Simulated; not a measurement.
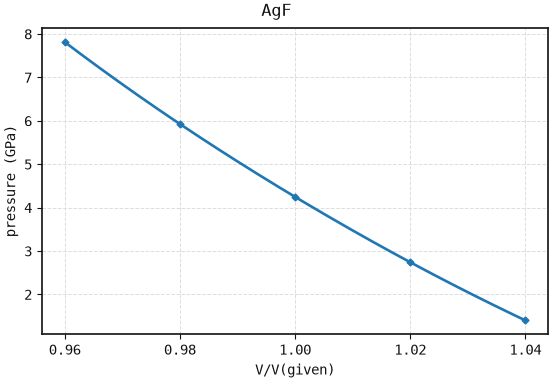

The picture above shows the pressure against V/V(given) for AgF, space group Fm-3m (No. 225).

Cell as given: a = 3.479 Å, b = 3.479 Å, c = 3.479 Å, α = 60.00°, β = 60.00°, γ = 60.00°; 2 atoms.

How it was computed, with an electronic-structure code: periodic Kohn-Sham DFT of a crystal at fixed atoms, scaled to the stated factor times the given cell; pressure positive in compression. Level: PBE.

method frozen-core PAW; relativity scalar; k mesh 11×11×11; occupations Fermi–Dirac; smearing width 0.02 eV; wave cutoff 420 eV; PAW set soft_2.

V(given) is 14.89 Å³/atom.

Read off the course of the pressure.

It falls from 7.814 GPa at V/V(given) 0.96 to 1.402 GPa at 1.04.

Caveats: the volumes run don't bracket the minimum of the energy, so any equilibrium value is extrapolated.

Timing: 5 timed runs behind this (inputs of 2 atoms) took 1.9 to 11 s of wall time each (median 2.2 s), on one thread (processor not recorded). The program was a development build.
